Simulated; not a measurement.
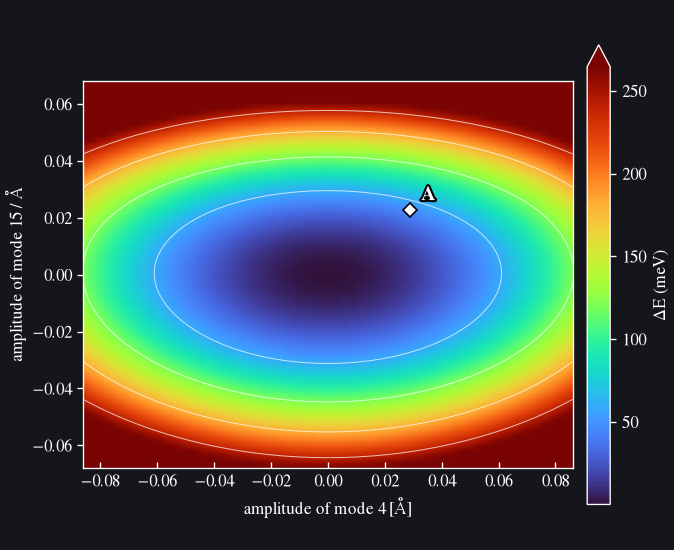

AlN (P6_3mc, No. 186; 8 atoms in the cell). 
- The energy is mapped over two normal modes frozen in (zone-centre modes of the 8-atom cell of this scan, which folds in the wave vector (0, 1/2, 1/2) of the primitive cell).
- The first coordinate is: amplitude of mode 4 (239 cm⁻¹), largest displacement; the second: amplitude of mode 15 (668 cm⁻¹), largest displacement.
- Nothing is relaxed (the cell and all other modes fixed).
- The scan uses a 7 × 7 grid; 28 points were computed and 21 follow by symmetry.
- Points are written as (first, second).
- All energies are given in meV per cell relative to the lowest grid point.
- Computed with DFT LDA, scalar-relativistic, plane waves, PAW. Settings: cutoff 520 eV, k-mesh 8×8×8, gaussian smearing 0.05 eV, no spin polarisation.

The picture shows a smooth colour map with a few white contour lines, one colour for all values above the top of the scale, the point A. Between grid points the surface is interpolated.

Is A at rest? If not, where is it pushed?

Answer. A, at (0.029 Å, 0.023 Å), is not a stationary point. The computed force is 900 meV for each Å towards smaller values of the first coordinate and 3100 meV for each Å towards smaller values of the second coordinate.

PAW datasets: the set soft_1.

The run behind this (8 atoms in its input) needed 13 min (wall time) on 2 threads of Arm Neoverse N1. The command was `dft run input.yaml --threads 2 --pin off --max-ram 4096MiB --backend cpu --events-out ev --progress --plain --runs-dir out`. The host was shared, and the program was a development build.
